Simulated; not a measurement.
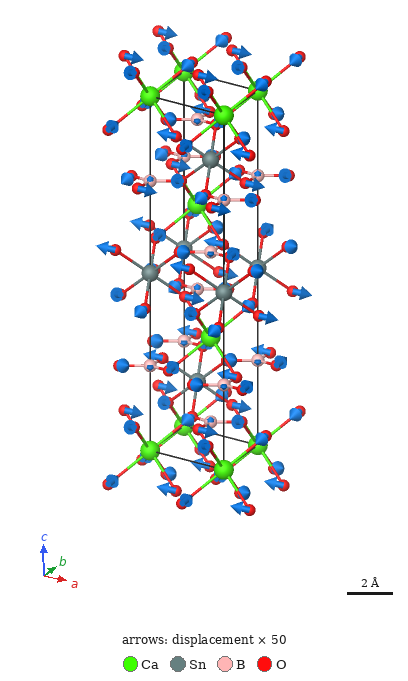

This is a relaxation of a crystal of CaSnB2O6 (set up in R-3). The starting structure is drawn; blue arrows show the displacements (the part carried along by the change of the cell is left out), 50 times their true length.

Style: ball-and-stick. Shown: the conventional cell (3 times the calculation's cell), slightly off an axis. Lengths and directions refer to the drawn axes.

The start goes back to a measured structure.

These are results of DFT, PAW plane waves, PBE, not measurements. Settings: plane-wave cutoff 420 eV; k-point mesh 5 × 5 × 5; occupations fermi dirac; smearing width 0.1 eV; no spin polarisation; cell and atoms relaxed; force threshold 0.03 eV/Å; at most 60 steps.

> Which element moves most?

Oxygen: up to 0.018 Å, against 0.005 Å for boron.

> What happened in the run?

The largest moves relative to the cell, 0.018 Å, are those of O atoms. By element the largest moves are O 0.018 Å, B 0.005 Å. Sn and Ca stay in place. The volume changes by +0.8 %, with a = b 4.908 → 4.912 Å (+0.1 %), c 16.247 → 16.353 Å (+0.7 %). Some distances before and after: O–Sn 2.069 → 2.090 Å, B–O 1.391 → 1.386 Å. The space group stays R-3 (No. 148). The energy falls by 24.0 meV per cell of the calculation in 6 accepted moves (9 points after the start). The largest force component goes from 0.43 to 0.00055 eV/Å. Pressure: 0.79 GPa at the start and 0.00 GPa at the end. The line search rejected the trial step at point 4 of the run, counted from 0. At 2 points the geometry stayed and the basis and grid were re-selected for the new cell (energy shift of 4.0 meV per cell of the calculation at most each time).

Timing: the run behind this (10 atoms in its input) took 88 s of wall time on 2 threads (processor not recorded). Command: `dft run input.yaml --threads 2 --pin off --max-ram 3584MiB --backend cpu --events-out ev --progress --plain --runs-dir out`. The program was a development build.
